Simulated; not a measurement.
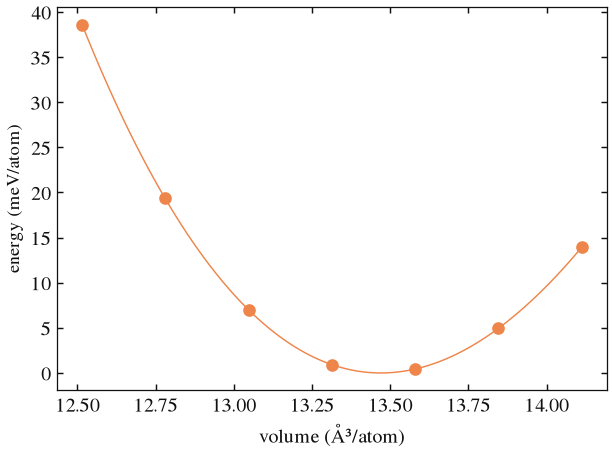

Plotted: energy against volume for TiCo, space group Pm-3m (No. 221).

Starting cell:
```
CELL_PARAMETERS angstrom
2.98611 0.00000 0.00000
0.00000 2.98611 0.00000
0.00000 0.00000 2.98611
ATOMIC_POSITIONS crystal
Co 0.50000 0.50000 0.50000
Ti 0.00000 0.00000 0.00000
```

Calculation: plane-wave DFT, collinear spins; energies at scaled volumes of the given cell, shape and fractions fixed, counted from the fit's minimum, third-order Birch-Murnaghan fit. Level: PBE0, collinear spin.

- k mesh: 4×4×4
- occupations: Fermi–Dirac
- smearing width: 0.05 eV
- potentials: built-in PAW
- wave cutoff: 420 eV
- density cutoff: 1680 eV

From this curve and the settings, what does the calculation give for the pressure at the same points?

The pressure falls from 13.84 GPa at volume 12.51 Å³/atom to −6.76 GPa at 14.11 Å³/atom, and changes sign near 13.47 Å³/atom.

| volume (Å³/atom) | pressure (GPa) |
| --- | --- |
| 12.51 | 13.84 |
| 12.78 | 9.43 |
| 13.05 | 5.46 |
| 13.31 | 1.89 |
| 13.58 | −1.30 |
| 13.85 | −4.16 |
| 14.11 | −6.76 |

Limits of the calculation: coarse k mesh; state may lie high.

Time and hardware: a run of the PBE0 equation of state behind this (2 atoms in its input) took 7.9 min of wall time on 2 threads of Intel Xeon at 2.5 GHz (Skylake/Cascade Lake). The host was shared, and the program was a development build.
